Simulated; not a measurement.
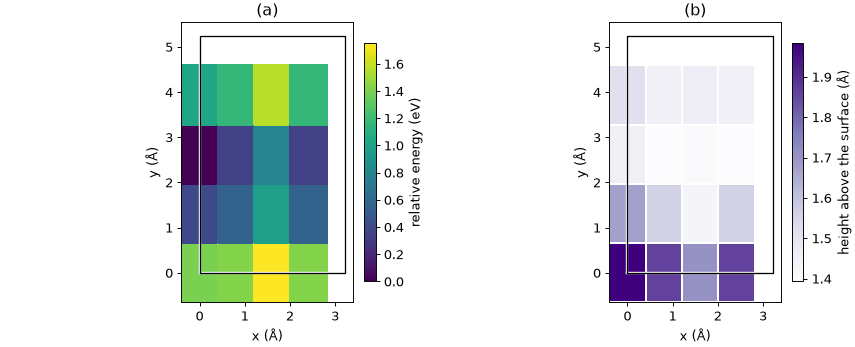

F on a GaN(100) slab cut from the P6_3mc phase, its upper half relaxed before the scan (16 atoms of substrate and one adsorbate in a 2 × 1 cell). F is moved over the surface cell; relaxed at each place: the height of the adsorbate's atoms; substrate rigid; the origin of the map has the adsorbate above N15. Places are given modulo a cell vector. The map is drawn in real space over the plane of the surface. The grid has 4 × 4 points; 12 points were computed and 4 follow by symmetry. Places are given in fractions of the 1 × 1 surface cell. Energies: eV, counted from the lowest grid point. Theory: DFT PBE, scalar-relativistic, plane waves, PAW. Settings: cutoff 420 eV, k-mesh 4×5×1, gaussian smearing 0.05 eV, spin-polarised.

Panel (a) is the energy; panel (b) is the computed height above the surface, in Å.

Drawn: one coloured cell a grid point, the outline of one cell of the plane.

How does the height above the surface vary over the map, and what is it at the lowest grid point?

It runs from 1.39 Å at (1/4, 2/4) of the cell vectors [nearest 1 Ga at 1.97 Å] to 1.98 Å at the top site over a surface N atom, (0/4, 0/4) of the cell vectors. At the lowest grid point, (0/4, 2/4) of the cell vectors [nearest 1 Ga at 1.85 Å], it is 1.46 Å.

```
second ↓, first →   0/4   1/4   2/4   3/4
              3/4  1.52  1.45  1.47  1.45
              2/4  1.46  1.39  1.40  1.39
              1/4  1.68  1.56  1.43  1.56
              0/4  1.98  1.86  1.71  1.86
```

PAW datasets: the set soft_1.

The run behind this (17 atoms in its input) took 58 min on 4 threads of Arm Neoverse V2. Launch command: `dft run input.yaml --threads 4 --pin off --max-ram 12288MiB --backend cpu --events-out ev --progress --plain --runs-dir out`. The host was shared with other jobs. The program was a development build.
